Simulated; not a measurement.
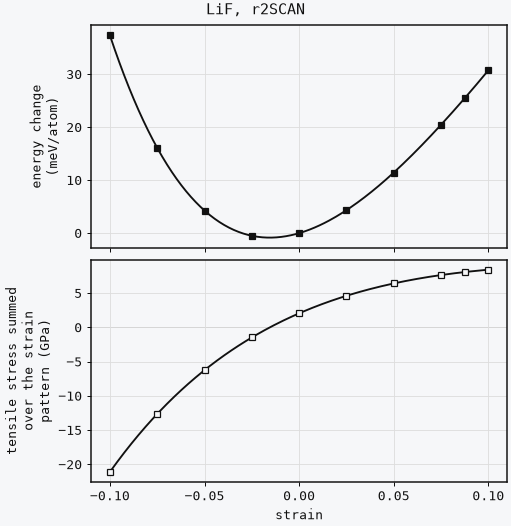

Computed with an electronic-structure code: homogeneous strain of a crystal along one Voigt pattern with engineering shear, fractional coordinates fixed, by plane-wave density functional theory with PAW datasets, free energies less that of the undisturbed cell; scalar-relativistic. Level: r2SCAN, no spin polarisation.

- wave cutoff: 500 eV
- k mesh: 10×10×10
- occupations: Gaussian
- smearing width: 0.05 eV
- k shift: (0, 0, 0) (mesh steps)
- start: as given
- strain pattern: (0, 1, 0, 0, 0, 0) (xx yy zz yz xz xy with engineering shear)

Structure:
```yaml
crystal:
  lattice:
    - [0.00000, 2.01400, 2.01400]
    - [2.01400, 0.00000, 2.01400]
    - [2.01400, 2.01400, 0.00000]
  atoms:
    - { symbol: Li, position: [0.00000, 0.00000, 0.00000] }
    - { symbol: F, position: [0.50000, 0.50000, 0.50000] }
```

Figure. Energy change and tensile stress summed over the strain pattern against strain for LiF, space group Fm-3m (No. 225).

The energy falls towards negative values, so the start isn't a stationary minimum along this path. The energy change is 37.33 meV/atom at strain −0.1000 and 30.75 meV/atom at 0.1000; the lowest computed point is at strain −0.0250 (−0.50 meV/atom), in a single well. The tensile stress summed over the strain pattern rises from −21.1 GPa at strain −0.1000 to 8.4 GPa at 0.1000, and changes sign near −0.015. The slope of stress against strain at the start, which at zero pressure is the clamped-ion constant C22, is 120 GPa.

Limits of the calculation: reference crystal is not relaxed.

Timing: 10 of the runs behind this (r2SCAN single point; inputs of 2 atoms) took 1.4 to 2.5 s of wall time each (median 2.2 s), on one thread of Arm Neoverse V2. Launch command: `dft run input.yaml --threads 1 --pin off --max-ram 2560MiB --backend cpu --events-out ev --progress --plain --runs-dir out`. The hosts were shared, so the times are rough. The program was a development build.
